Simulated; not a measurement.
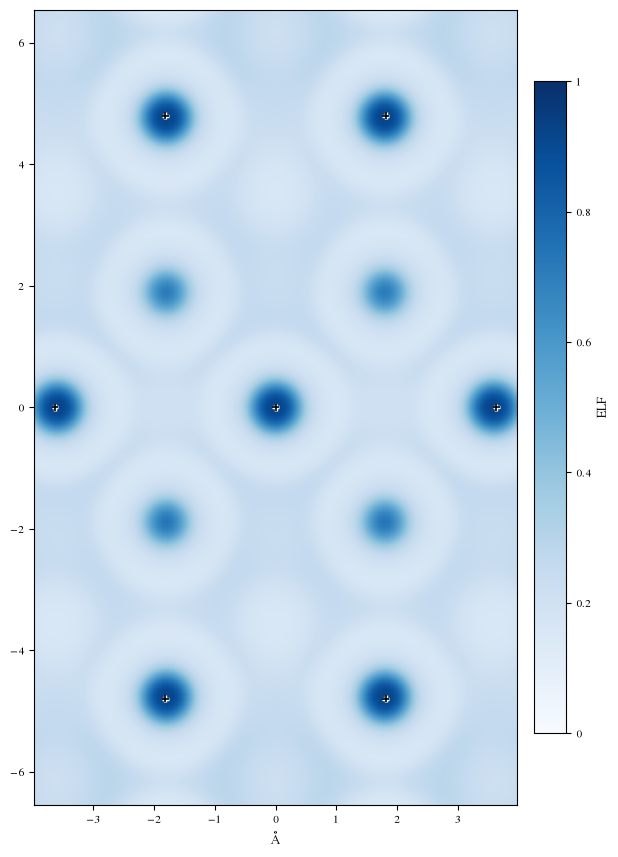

The ELF on a plane through atoms (crosses mark nuclei in the plane).

All numbers below come from an electronic-structure code, DFT PBE, scalar-relativistic, plane waves, PAW.

Candidates:
A. Cu (interface cell), a = 3.63 Å, b = 5.74 Å, c = 10.97 Å, α = 90.00°, β = 90.00°, γ = 90.00°. Computed without spin polarisation.
B. FePt₃ (interface cell), a = 5.53 Å, b = 5.53 Å, c = 13.53 Å, α = 90.00°, β = 90.00°, γ = 120.00°. Spin-polarised.
C. HfO₂, a = 6.78 Å, b = 7.33 Å, c = 7.33 Å, α = 90.57°, β = 116.24°, γ = 116.24°. Space group P2₁/c; a structure from a database of computed crystals, not necessarily the ambient phase.

> Which candidate gave the map?

Candidate A: Cu on the (011) plane of the calculation cell, which holds Cu.

Run times: 3 timed runs behind this took 7.7 s to 36 min of wall time each, on 4 threads of Intel Xeon Platinum 8259CL (Skylake/Cascade Lake) or Intel Xeon at 2.5 GHz (Skylake/Cascade Lake). Shared hosts; development build.
